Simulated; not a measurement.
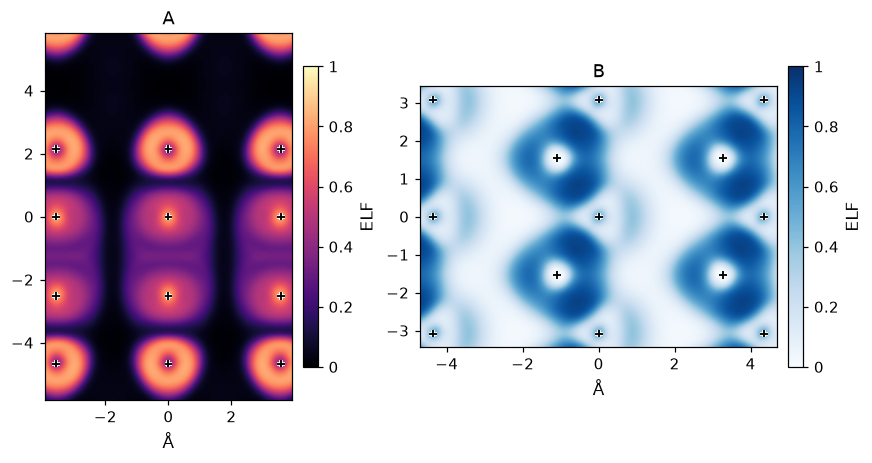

The ELF of 2 systems, each on a plane through atoms (crosses mark nuclei in the plane).

Theory: DFT, PBEsol, PAW with the program's default frozen-core files, scalar-relativistic; relaxation of cell and atoms.

System 1: SiC, the (110) plane of the conventional cell. Space group F-43m.

System 2: HgF, the (010) plane of the conventional cell. Space group I4/mmm.

### Which map belongs to which system?

Panel A is system 2, HgF: the plane holds Hg and F. Hg–F (2.15 Å): the ELF peaks at about 0.80 in the valence shell of F, 0.6 Å from its nucleus, and drops to about 0.15 between the two atoms; no shared electron pair shows on this line. Panel B is system 1, SiC: the plane holds Si and C. Si–C (1.89 Å): the ELF peaks at about 0.95 between the atoms; localised, covalent bonding.

Cost: of two timed runs behind this (PBEsol relaxation; inputs of 2 to 4 atoms), the shorter needed 8.6 s of wall time and the longer 43 s, on one thread of Intel Xeon 6975P-C (Granite Rapids). The hosts were shared with other jobs. The program was a development build.
